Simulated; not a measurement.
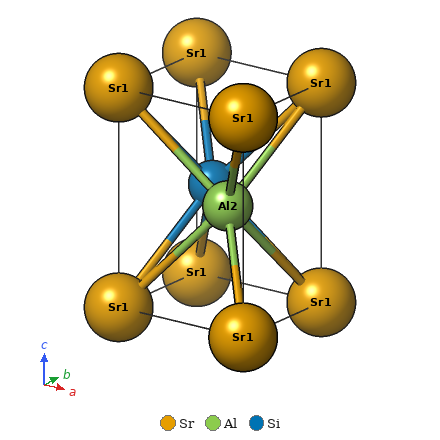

The system is SrAlSi (P-6m2, No. 187; 3 atoms in the cell); the picture shows the reference structure. The energy is mapped over the lattice constants a and c of the conventional cell. Coordinates scanned: (1) lattice constant a (and b); (2) lattice constant c. Nothing is relaxed (symmetry fixes all fractional coordinates). Grid: 7 × 7 points. Points are written as (first, second). Energies are in meV/atom, from the lowest grid point. Method: DFT PBEsol, scalar-relativistic, plane waves, PAW. Settings: cutoff 420 eV, k-mesh 12×12×8 in the order of the run's cell vectors, gaussian smearing 0.15 eV, no spin polarisation.

Its coordinates:

```yaml
crystal:
  lattice:
    - [4.24182, 0.00000, 0.00000]
    - [-2.12091, 3.67353, 0.00000]
    - [0.00000, 0.00000, 4.63591]
  atoms:
    - { symbol: Sr, position: [0.00000, 0.00000, 0.00000] }
    - { symbol: Al, position: [0.66667, 0.33333, 0.50000] }
    - { symbol: Si, position: [0.33333, 0.66667, 0.50000] }
```

Range: lattice constant a (and b) from 3.945 to 4.539 Å; lattice constant c from 4.404 to 4.868 Å.

### What will the energy surface look like?

The lowest grid point is at (4.242 Å, 4.636 Å). No other kind of well shows on this grid. The highest grid point, (3.945 Å, 4.404 Å), lies 220 meV/atom above the lowest.

```
lattice constant c ↓, lattice constant a (and b) →  3.945  4.044  4.143  4.242  4.341  4.440  4.539
                                             4.868    157     67     21     12     33     77    140
                                             4.790    158     65     17      5     24     67    128
                                             4.713    163     66     15      1     18     59    119
                                             4.636    170     71     17      0     14     53    111
                                             4.559    182     79     21      2     13     50    107
                                             4.481    199     91     30      7     15     50    104
                                             4.404    220    107     42     15     21     53    105
```

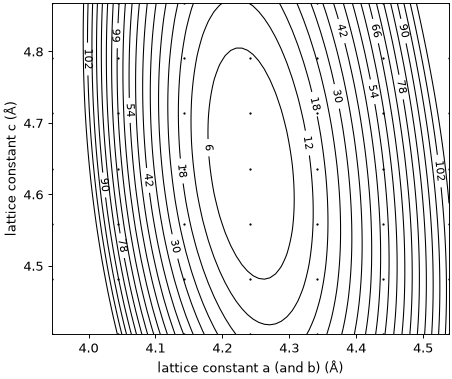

Drawn: contour lines labelled in meV/atom (none above 108), dots at the grid points. Between grid points the surface is interpolated.

Each point was launched as `dft run input.yaml --threads 1 --pin off --max-ram 2048MiB --backend cpu --events-out ev --progress --plain --runs-dir out`. Time for the 49 points that were run: 15 min on 1 thread of Arm Neoverse N1 (shared host).
